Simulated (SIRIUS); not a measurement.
# ZrS (P1) in SIRIUS: convergence with gk cutoff

Aim: find how far gk cutoff must go before the results for ZrS settle, at LDA. This setting moves, with any that are tied to it; all else stays.

All numbers are computed with SIRIUS 7.12.0; they aren't measurements. Logs are shortened: lines on timing, memory, paths and dates and some standing lists are left out, and cuts for length are marked. The log counts tension as positive stress, the text compression.

## (1) The cell of the first run

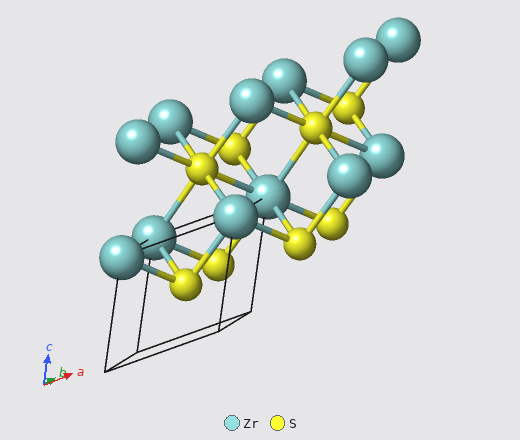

The structure, seen slightly off an axis (zirconium light teal, sulfur yellow).

The cell isn't the ideal one: atoms moved at random.

## (2) With gk cutoff 1.94 1/bohr

Contents of sirius.json:

```json
{
  "control": {
    "processing_unit": "cpu",
    "std_evp_solver_name": "lapack",
    "gen_evp_solver_name": "lapack",
    "verbosity": 2,
    "print_forces": true,
    "ortho_rf": true,
    "use_second_variation": true,
    "rmt_max": 3.0,
    "num_bands_to_print": 24,
    "save_wf": true
  },
  "parameters": {
    "electronic_structure_method": "full_potential_lapwlo",
    "xc_functionals": ["XC_LDA_X", "XC_LDA_C_PW"],
    "core_relativity": "dirac",
    "valence_relativity": "iora",
    "num_fv_states": 27,
    "smearing": "fermi_dirac",
    "smearing_width": 0.0018374661,
    "pw_cutoff": 20,
    "gk_cutoff": 1.94,
    "lmax_apw": 10,
    "lmax_rho": 8,
    "lmax_pot": 8,
    "num_mag_dims": 0,
    "auto_rmt": 0,
    "ngridk": [9, 9, 9],
    "shiftk": [0, 0, 0],
    "num_dft_iter": 80,
    "energy_tol": 1e-07,
    "density_tol": 1e-05,
    "use_symmetry": true
  },
  "settings": {"tol_ne": 1e-10},
  "iterative_solver": {"type": "exact"},
  "mixer": {"type": "anderson", "beta": 0.5, "max_history": 8},
  "unit_cell": {
    "lattice_vectors": [[0.0, 4.9605310771, 4.9605310771], [4.9605310771, 0.0, 4.9605310771], [4.9605310771, 4.9605310771, 0.0]],
    "atom_types": ["S", "Zr"],
    "atom_files": {"S": "S.json", "Zr": "Zr.json"},
    "atoms": {"S": [[0.502199, 0.492595, 0.49429]], "Zr": [[0.005833, 0.014838, -0.014813]]}
  }
}
```

Contents of S.json:

```json
{
  "name": "sulphur",
  "symbol": "S",
  "number": 16,
  "mass": 32.065,
  "rmin": 1e-06,
  "rmt": 2.25,
  "nrmt": 800,
  "rinf": 13.52,
  "core": "1s",
  "valence": [
    {"basis": [{"enu": 0.18, "dme": 0, "n": 0, "auto": 0}, {"enu": 0.18, "dme": 1, "n": 0, "auto": 0}]},
    {"l": 0, "n": 1, "basis": [{"enu": 0.1434, "dme": 0, "n": 0, "auto": 0}]},
    {"l": 1, "n": 2, "basis": [{"enu": 0.28, "dme": 0, "n": 0, "auto": 0}]},
    {"l": 2, "n": 3, "basis": [{"enu": 0.28, "dme": 0, "n": 0, "auto": 0}]},
    {"l": 3, "n": 4, "basis": [{"enu": 0.28, "dme": 0, "n": 0, "auto": 0}]}
  ],
  "lo": [
    {
      "l": 0,
      "basis": [{"enu": 0.1434, "dme": 0, "n": 0, "auto": 0}, {"enu": 0.1434, "dme": 1, "n": 0, "auto": 0}]
    },
    {
      "l": 0,
      "basis": [{"enu": 0.1434, "dme": 1, "n": 0, "auto": 0}, {"enu": 0.1434, "dme": 2, "n": 0, "auto": 0}]
    },
    {
      "l": 0,
      "basis": [{"enu": -7.1963, "dme": 0, "n": 2, "auto": 1}, {"enu": -7.1963, "dme": 1, "n": 2, "auto": 1}]
    },
    {
      "l": 0,
      "basis": [{"enu": 0.1434, "dme": 0, "n": 0, "auto": 0}, {"enu": 2.5138, "dme": 0, "n": 0, "auto": 0}]
    },
    {"l": 1, "basis": [{"enu": 0.28, "dme": 0, "n": 0, "auto": 0}, {"enu": 0.28, "dme": 1, "n": 0, "auto": 0}]},
    {
      "l": 1,
      "basis": [{"enu": -5.2082, "dme": 0, "n": 2, "auto": 1}, {"enu": -5.2082, "dme": 1, "n": 2, "auto": 1}]
    },
    {
      "l": 1,
      "basis": [{"enu": -5.2082, "dme": 1, "n": 2, "auto": 1}, {"enu": 0.28, "dme": 0, "n": 0, "auto": 0}]
    },
    {"l": 1, "basis": [{"enu": 0.28, "dme": 0, "n": 0, "auto": 0}, {"enu": 3.9146, "dme": 0, "n": 0, "auto": 0}]},
    {"l": 2, "basis": [{"enu": 0.28, "dme": 0, "n": 0, "auto": 0}, {"enu": 0.28, "dme": 1, "n": 0, "auto": 0}]},
    {"l": 2, "basis": [{"enu": 0.28, "dme": 1, "n": 0, "auto": 0}, {"enu": 0.28, "dme": 2, "n": 0, "auto": 0}]},
    {"l": 2, "basis": [{"enu": 0.28, "dme": 0, "n": 0, "auto": 0}, {"enu": 3.3615, "dme": 0, "n": 0, "auto": 0}]},
    {"l": 3, "basis": [{"enu": 0.28, "dme": 0, "n": 0, "auto": 0}, {"enu": 0.28, "dme": 1, "n": 0, "auto": 0}]}
  ],
  "free_atom": [... radial grid and density of the free atom, the start of the SCF ...]
}
```

Contents of Zr.json:

```json
{
  "name": "zirconium",
  "symbol": "Zr",
  "number": 40,
  "mass": 91.224,
  "rmin": 1e-06,
  "rmt": 2.5,
  "nrmt": 800,
  "rinf": 17.42,
  "core": "1s2s2p3s3p",
  "valence": [
    {"basis": [{"enu": 0.18, "dme": 0, "n": 0, "auto": 0}, {"enu": 0.18, "dme": 1, "n": 0, "auto": 0}]},
    {"l": 0, "n": 1, "basis": [{"enu": 0.28, "dme": 0, "n": 0, "auto": 0}]},
    {"l": 1, "n": 2, "basis": [{"enu": 0.28, "dme": 0, "n": 0, "auto": 0}]},
    {"l": 2, "n": 3, "basis": [{"enu": 0.28, "dme": 0, "n": 0, "auto": 0}]},
    {"l": 3, "n": 4, "basis": [{"enu": 0.28, "dme": 0, "n": 0, "auto": 0}]}
  ],
  "lo": [
    {"l": 0, "basis": [{"enu": 0.28, "dme": 0, "n": 0, "auto": 0}, {"enu": 0.28, "dme": 1, "n": 0, "auto": 0}]},
    {
      "l": 0,
      "basis": [{"enu": -1.5812, "dme": 0, "n": 4, "auto": 1}, {"enu": -1.5812, "dme": 1, "n": 4, "auto": 1}]
    },
    {
      "l": 0,
      "basis": [{"enu": -1.5812, "dme": 1, "n": 4, "auto": 1}, {"enu": 0.28, "dme": 0, "n": 0, "auto": 0}]
    },
    {"l": 0, "basis": [{"enu": 0.28, "dme": 0, "n": 0, "auto": 0}, {"enu": 2.84, "dme": 0, "n": 0, "auto": 0}]},
    {"l": 1, "basis": [{"enu": 0.28, "dme": 0, "n": 0, "auto": 0}, {"enu": 0.28, "dme": 1, "n": 0, "auto": 0}]},
    {
      "l": 1,
      "basis": [{"enu": -0.7759, "dme": 0, "n": 4, "auto": 1}, {"enu": -0.7759, "dme": 1, "n": 4, "auto": 1}]
    },
    {
      "l": 1,
      "basis": [{"enu": -0.7759, "dme": 1, "n": 4, "auto": 1}, {"enu": 0.28, "dme": 0, "n": 0, "auto": 0}]
    },
    {"l": 1, "basis": [{"enu": 0.28, "dme": 0, "n": 0, "auto": 0}, {"enu": 3.224, "dme": 0, "n": 0, "auto": 0}]},
    {"l": 2, "basis": [{"enu": 0.28, "dme": 0, "n": 0, "auto": 0}, {"enu": 0.28, "dme": 1, "n": 0, "auto": 0}]},
    {"l": 2, "basis": [{"enu": 0.28, "dme": 1, "n": 0, "auto": 0}, {"enu": 0.28, "dme": 2, "n": 0, "auto": 0}]},
    {
      "l": 2,
      "basis": [{"enu": -6.0126, "dme": 0, "n": 3, "auto": 1}, {"enu": -6.0126, "dme": 1, "n": 3, "auto": 1}]
    },
    {"l": 2, "basis": [{"enu": 0.28, "dme": 0, "n": 0, "auto": 0}, {"enu": 2.776, "dme": 0, "n": 0, "auto": 0}]},
    {"l": 3, "basis": [{"enu": 0.28, "dme": 0, "n": 0, "auto": 0}, {"enu": 0.28, "dme": 1, "n": 0, "auto": 0}]},
    {"l": 3, "basis": [{"enu": 0.28, "dme": 0, "n": 0, "auto": 0}, {"enu": 3.064, "dme": 0, "n": 0, "auto": 0}]}
  ],
  "free_atom": [... radial grid and density of the free atom, the start of the SCF ...]
}
```

Contents of sirius_start.json:

```json
{
  "control": {
    "processing_unit": "cpu",
    "std_evp_solver_name": "lapack",
    "gen_evp_solver_name": "lapack",
    "verbosity": 1,
    "print_forces": false,
    "ortho_rf": true,
    "use_second_variation": true,
    "rmt_max": 3.0,
    "num_bands_to_print": 24,
    "save_wf": false
  },
  "parameters": {
    "electronic_structure_method": "full_potential_lapwlo",
    "xc_functionals": ["XC_LDA_X", "XC_LDA_C_PW"],
    "core_relativity": "dirac",
    "valence_relativity": "iora",
    "num_fv_states": 27,
    "smearing": "fermi_dirac",
    "smearing_width": 0.0055123983,
    "pw_cutoff": 20,
    "gk_cutoff": 1.55,
    "lmax_apw": 10,
    "lmax_rho": 8,
    "lmax_pot": 8,
    "num_mag_dims": 0,
    "auto_rmt": 0,
    "ngridk": [4, 4, 4],
    "shiftk": [0, 0, 0],
    "num_dft_iter": 30,
    "energy_tol": 0.01,
    "density_tol": 0.05,
    "use_symmetry": true
  },
  "settings": {"tol_ne": 1e-10},
  "iterative_solver": {"type": "exact"},
  "mixer": {"type": "anderson", "beta": 0.5, "max_history": 8},
  "unit_cell": {
    "lattice_vectors": [[0.0, 4.9605310771, 4.9605310771], [4.9605310771, 0.0, 4.9605310771], [4.9605310771, 4.9605310771, 0.0]],
    "atom_types": ["S", "Zr"],
    "atom_files": {"S": "S.json", "Zr": "Zr.json"},
    "atoms": {"S": [[0.502199, 0.492595, 0.49429]], "Zr": [[0.005833, 0.014838, -0.014813]]}
  }
}
```

Potentials or basis: all-electron FP-LAPW, apw+lo standard.

Command:

```sh
$ OMP_NUM_THREADS=1 sirius.scf --input=sirius_start.json --output=start.json
$ OMP_NUM_THREADS=1 sirius.scf --input=sirius.json --output=output.json --task=1
```

The program printed:

```text
[info] SIRIUS version : 7.12.0
[info] number of MPI ranks           : 1
[info] MPI grid                      : 1 1
[info] maximum number of OMP threads : 1
[fft] FFT context for density and potential
[fft] =====================================
[fft]   plane wave cutoff                     : 20
[fft]   grid size                             : 48 48 48   total : 110592
[fft]   grid limits                           : -23 24   -23 24   -23 24
[fft]   number of G-vectors within the cutoff : 33079
[fft]   number of G-shells                    : 892
[fft] FFT context for coarse grid
[fft] =====================================
[fft]   plane wave cutoff                     : 3.88
[fft]   grid size                             : 12 12 12   total : 1728
[fft]   grid limits                           : -5 6   -5 6   -5 6
[fft]   number of G-vectors within the cutoff : 259
[fft]   number of G-shells                    : 16
[unit cell] lattice vectors
[unit cell]   a1 :       0.0000000000      4.9605310771      4.9605310771
[unit cell]   a2 :       4.9605310771      0.0000000000      4.9605310771
[unit cell]   a3 :       4.9605310771      4.9605310771      0.0000000000
[unit cell] reciprocal lattice vectors
[unit cell]   b1 :      -0.6333178050      0.6333178050      0.6333178050
[unit cell]   b2 :       0.6333178050     -0.6333178050      0.6333178050
[unit cell]   b3 :       0.6333178050      0.6333178050     -0.6333178050
[unit cell] unit cell volume :       244.12627247 [a.u.^3]
[unit cell] 1/sqrt(omega)    :         0.06400188
[unit cell] MT volume        :       113.16278538 (46.35%)
[unit cell] IT volume        :       130.96348710 (53.65%)
[unit cell] number of atom types : 2
[unit cell] type id : 0 symbol :  S mt_radius :   2.250000 num_atoms : 1
[unit cell] type id : 1 symbol : Zr mt_radius :   2.500000 num_atoms : 1
[unit cell] total number of atoms : 2
[unit cell] number of symmetry classes : 2
[unit cell] atom id  type id  class id             position                      vector_field
[unit cell] ------------------------------------------------------------------------------------------
[unit cell]      0        0        0      0.50220   0.49260   0.49429      0.00000   0.00000   0.00000
[unit cell]      1        1        1      0.00583   0.01484  -0.01481      0.00000   0.00000   0.00000
[unit cell] atom id         position (Cartesian, a.u.)
[unit cell] ---------------------------------------------
[unit cell]      0       4.895474    4.943115    4.934707
[unit cell]      1       0.000124   -0.044546    0.102539
[unit cell] class id : 0 atom id : 0
[unit cell] class id : 1 atom id : 1
[... 680 lines left out ...]
[diagonalize] ik:  364   -7.255495   -5.956250   -5.956237   -5.956058   -5.956029   -5.956019   -5.259262   -5.259253   -5.259231   -1.534895   -0.733886   -0.719573   -0.718067   -0.204039    0.039257    0.110828    0.112909    0.361404    0.380690    0.388715    0.444278    0.501109    0.522176    0.588508
[generate_core_charge_density] atom class : 0
[generate_core_charge_density]   n,l,k : 1 0 1  energy :         -87.58988689
[generate_core_charge_density] atom class : 1
[generate_core_charge_density]   n,l,k : 1 0 1  energy :        -653.36312692
[generate_core_charge_density]   n,l,k : 2 0 1  energy :         -90.13733727
[generate_core_charge_density]   n,l,k : 2 1 1  energy :         -82.53655362
[generate_core_charge_density]   n,l,k : 2 1 2  energy :         -79.38671410
[generate_core_charge_density]   n,l,k : 3 0 1  energy :         -14.35631475
[generate_core_charge_density]   n,l,k : 3 1 1  energy :         -11.52528459
[generate_core_charge_density]   n,l,k : 3 1 2  energy :         -11.02294874
[find] Total energy                   :   -3993.26922766 (Ha),   -7986.53845532 (Ry)
[find] iteration : 1, RMS (target) : 4.0811e-02 (1.0000e-05) , energy difference (target) : -3.0483e-03 (1.0000e-07)
[... 21 lines left out ...]
[find] valence_eval_sum               :    -111.97979153
[find] core_eval_sum                  :   -2240.41188838
[find] kinetic energy                 :    4112.76714061
[find] enuc                           :   -4827.92464795
[find] <rho|V^{XC}>                   :    -178.64668099
[find] <rho|E^{XC}>                   :    -134.85613010
[find] <mag|B^{XC}>                   :       0.00000000
[find] <rho|V^{H}>                    :   -6286.51213953
[find] smearing (-TS)                 :      -0.00057134
[find] SCF correction                 :       0.00009996
[find] Total energy                   :   -3993.26960725 (Ha),   -7986.53921451 (Ry)
[find] Free energy (E-TS)             :   -3993.27017859 (Ha),   -7986.54035719 (Ry)
[find] band gap (eV)                  :       0.00000000
[find] Efermi                         :       0.33952657
[find] iteration : 7, RMS (target) : 8.8020e-06 (1.0000e-05) , energy difference (target) : -7.3037e-09 (1.0000e-07)
[find] converged after 8 SCF iterations!
[find] Charges and magnetic moments
[find] --------------------------------------------------------------------------------
[find] atom      charge    core leakage
[find] --------------------------------------------------------------------------------
[find]    0   14.777285    0.000000e+00
[find]    1   37.602920    6.087226e-08
[find] total core leakage    : 6.08722621e-08
[find] interstitial charge   : 3.619794
[find] total charge          : 55.999999
[find] Energy
[find] --------------------------------------------------------------------------------
[find] valence_eval_sum               :    -111.97979153
[find] core_eval_sum                  :   -2240.41188838
[find] kinetic energy                 :    4112.76714061
[find] enuc                           :   -4827.92464795
[find] <rho|V^{XC}>                   :    -178.64668099
[find] <rho|E^{XC}>                   :    -134.85613010
[find] <mag|B^{XC}>                   :       0.00000000
[find] <rho|V^{H}>                    :   -6286.51213953
[find] smearing (-TS)                 :      -0.00057134
[find] SCF correction                 :       0.00009996
[find] Total energy                   :   -3993.26960725 (Ha),   -7986.53921451 (Ry)
[find] Free energy (E-TS)             :   -3993.27017859 (Ha),   -7986.54035719 (Ry)
[find] band gap (eV)                  :       0.00000000
[find] Efermi                         :       0.33952657
[ground_state]
[ground_state] ==== total Forces in Ha/bohr =====
[ground_state] atom:    0, force:       0.0032724     -0.0013392      0.0066643
[ground_state] atom:    1, force:      -0.0032775      0.0013413     -0.0066747
[ground_state] ==== contribution from density =====
[ground_state] atom:    0, force:       0.0107268     -0.0044615      0.0212792
[ground_state] atom:    1, force:       0.0066799     -0.0026916      0.0139492
[ground_state] ==== contribution from Hartree potential =====
[ground_state] atom:    0, force:       0.0002900     -0.0001048      0.0006878
[ground_state] atom:    1, force:      -0.0166254      0.0068062     -0.0339201
[ground_state] ==== contribution from IBS =====
[ground_state] atom:    0, force:      -0.0077444      0.0032271     -0.0153027
[ground_state] atom:    1, force:       0.0066680     -0.0027733      0.0132961
```

Run time: 69 s. Hardware: 1 thread of Arm Neoverse V1, shared host; peak memory 0.66 GiB.

What came out:

| Property | Result |
| --- | --- |
| Free energy | -108662.4172 eV |
| Largest force | 0.389 eV/Å |
| Band gap on the k mesh | none (metal or under the smearing width) |
| All electrons inside the program's atomic spheres | Zr 37.60; S 14.78 (radii S 2.25, Zr 2.5 bohr) |

[end of part 1 of 2]
